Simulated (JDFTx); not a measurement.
**A series of single points on Co**

System: Co (P6₃/mmc, 2 atoms in the cell).
Method: Kohn-Sham DFT of a periodic cell, PBEsol, PseudoDojo-SR-PBEsol-0.4.1-standard, spin-polarised (JDFTx 1.7.0 (patched build)).

The 7 runs differ only in the geometry, by an even scaling of the cell at fixed fractional positions. The structure derives from a Materials Project entry.

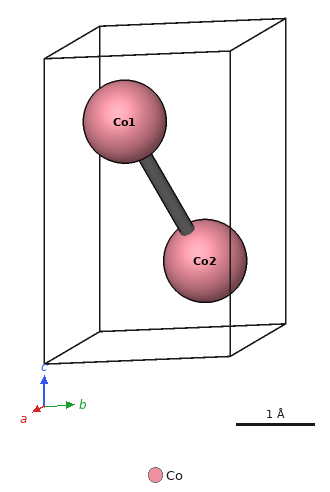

Figure 1. The structure of run 4 (ball-and-stick view of the cell of the calculation, seen slightly off an axis; atoms are numbered from 1 in the order of the input). An atom can appear more than once, as a periodic image.

### Input of run 4
```
lattice Hexagonal 4.6714027971 7.5988610189
coords-type Lattice
ion Co     0.6666666667     0.3333333333     0.7500000000 1
ion Co     0.3333333333     0.6666666667     0.2500000000 1

ion-species pseudo/Co.upf
elec-cutoff 48 384
elec-ex-corr gga-PBEsol
kpoint-folding 8 8 5
elec-smearing Fermi 0.0018374661
elec-n-bands 26
spintype z-spin
initial-magnetic-moments Co 2 2
elec-initial-magnetization 4 no
electronic-SCF nIterations 100 energyDiffThreshold 1e-09
electronic-minimize nIterations 30 energyDiffThreshold 1e-7
forces-output-coords Cartesian

dump-name run.$VAR
dump End Ecomponents EigStats BandEigs Kpoints Forces Stress
```

Command:
```bash
jdftx -c 1 -i Co.in -o Co.out
```

Lattice vectors (Å) and fractional positions of run 4:
```
   2.472000    0.000000    0.000000
  -1.236000    2.140815    0.000000
   0.000000    0.000000    4.021144
Co  0.666667  0.333333  0.750000
Co  0.333333  0.666667  0.250000
```

Run 6 has the same physical settings and fractional positions; its lattice vectors (Å) are:
```
   2.504530    0.000000    0.000000
  -1.252265    2.168987    0.000000
   0.000000    0.000000    4.074060
```

### Results, with one run withheld

| run | volume per atom (Å³) | free energy per atom, from the lowest run given (meV) | pressure (GPa) |
| --- | --- | --- | --- |
| 1 | 10.002 | 14.11 | 11.17 |
| 2 | 10.215 | 3.26 | 5.11 |
| 3 | 10.427 | 0.00 | −0.27 |
| 4 | 10.640 | 3.45 | −4.99 |
| 5 | 10.853 | 12.81 | −9.20 |
| 6 | 11.066 | ? | ? |
| 7 | 11.279 | 46.96 | −16.37 |

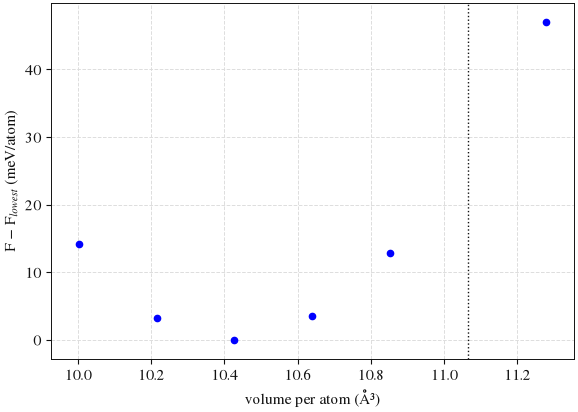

Figure 2. Free energy per atom of the runs given; the dotted line marks run 6.

What should run 6 give?

A cubic polynomial in V^(−2/3) (the Birch–Murnaghan form), fitted to the 6 runs given, misses them by at most 0.02 meV per atom. With x = V^(−2/3) − 0.20782 Å⁻², it reads F = 1.309 − 1466.2 x + 4.0897e+05 x² + 7.829e+05 x³ (meV per atom). At run 6 it gives 27.53 meV per atom, and the run itself gives 27.50. The slope of the fit gives a pressure −dF/dV of −12.91 GPa there, and the run prints −13.00 GPa. The two needn't agree exactly: the fit is approximate, and the printed stress carries an error of its own. The fit has its minimum at 10.421 Å³ per atom, where V d²F/dV² gives 248 GPa. Cell shape and fractional positions are held, so this is the stiffness under even scaling; the relaxed bulk modulus wasn't computed.

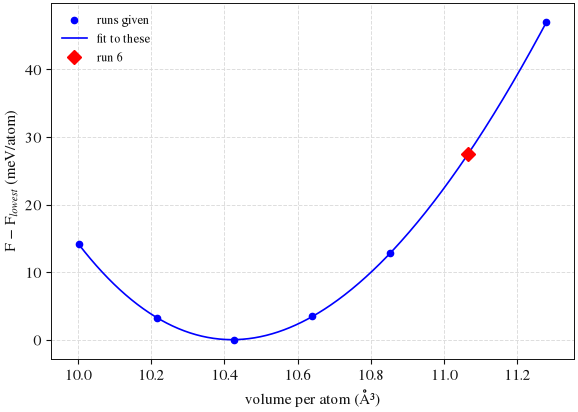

Figure 3. The fit and the withheld run.

### Some lines of the output (run 6)
```
[...]
unit cell volume = 149.351
     Etot =     -284.8397801314420121
        F =     -284.8402521831991407
	HOMO-LUMO gap: +0.003733
	Optical gap  : +0.011512 at state 45 ( [ +0.125000 +0.125000 +0.000000 ] spin -1 )
```

Notes: Points of doubt noted for this run: coarse mesh.

Timing: 7 timed runs behind this (PBEsol equation of state; inputs of 2 atoms) took 65 to 81 s of wall time each (median 75 s), on one thread of Intel Xeon Platinum 8488C (Sapphire Rapids). The hosts were shared with other jobs.
